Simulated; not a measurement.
System: CdSe, space group F-43m (No. 216).

Structure:
```cif
data_structure
_symmetry_space_group_name_H-M 'P 1'
_symmetry_Int_Tables_number 1
_cell_length_a 4.3818
_cell_length_b 4.3818
_cell_length_c 4.3818
_cell_angle_alpha 60.000
_cell_angle_beta 60.000
_cell_angle_gamma 60.000
_cell_volume 59.49
loop_
_atom_site_label
_atom_site_type_symbol
_atom_site_fract_x
_atom_site_fract_y
_atom_site_fract_z
_atom_site_occupancy
Cd1 Cd 0.00000 0.00000 0.00000 1
Se1 Se 0.25000 0.25000 0.25000 1
```

Input of one of the runs behind the figure:
```
crystal:
  lattice:
    - [0.0, 3.0671153705, 3.0671153705]
    - [3.0671153705, 0.0, 3.0671153705]
    - [3.0671153705, 3.0671153705, 0.0]
  atoms:
    - { symbol: Cd, position: [0.0, 0.0, 0.0] }
    - { symbol: Se, position: [0.25, 0.25, 0.25] }
basis:
  ecutwfc: 420
kpoints:
  mp_grid: { grid: [10, 10, 10] }
hamiltonian:
  xc: pbe
scf:
  occupations: { method: gaussian, width: 0.02 }
output:
  forces: true
  stress: true
  eigenvalues: true
  write_density: true
  write_potential: true
  elf: true
  volumetric_format: npy
```

Command:
```bash
dft run input.yaml --threads 1 --pin off --max-ram 2560MiB --backend cpu --events-out ev --progress --plain --runs-dir out
```

Calculation: third-order Birch-Murnaghan fit to density functional energies at scaled volumes of the given relaxed cell, shape and atoms relaxed at each volume (as far as symmetry leaves them free); energies count from the fitted minimum; plane waves with PAW datasets, Γ-centred k mesh. Level: PBE, no spin polarisation.

- wave cutoff: 420 eV
- k mesh: 10×10×10
- occupations: Gaussian
- smearing width: 0.02 eV

What does the calculation give for the energy above the minimum, pressure and gap on the k mesh against volume? The volume takes the values 26.176, 27.068, 27.961, 28.853, 29.745, 30.638, 31.530, 32.720 Å³/atom.

A third-order Birch–Murnaghan fit gives V0 = 29.73 Å³/atom, B0 = 44.7 GPa and B′ = 4.7. The energy above the minimum is 75.6 meV/atom at volume 26.176 Å³/atom and 35.0 meV/atom at 32.720 Å³/atom; the lowest computed point is at volume 29.745 Å³/atom (0.0 meV/atom), in a single well. The pressure falls from 7.68 GPa at volume 26.176 Å³/atom to −3.42 GPa at 32.720 Å³/atom, and changes sign near 29.7 Å³/atom. The gap on the k mesh stays open and runs from 0.755 eV at volume 26.176 Å³/atom to 0.298 eV at 32.720 Å³/atom.

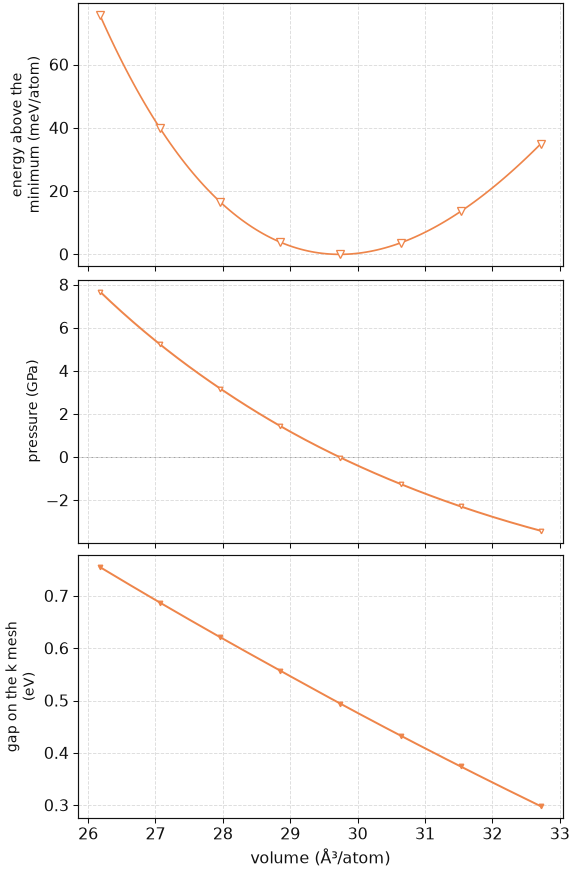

Note: a crossing between the sampled k points may be missed.

Wall time of the runs with 2 atoms in the input, where recorded: PBE single point (7 runs), 2.9 to 4.2 s each; PBE cell relaxation, 27 s. They ran on one thread of Intel Xeon Platinum 8488C (Sapphire Rapids). Each time covers all that its run computed. The hosts were shared with other jobs. The program was a development build.
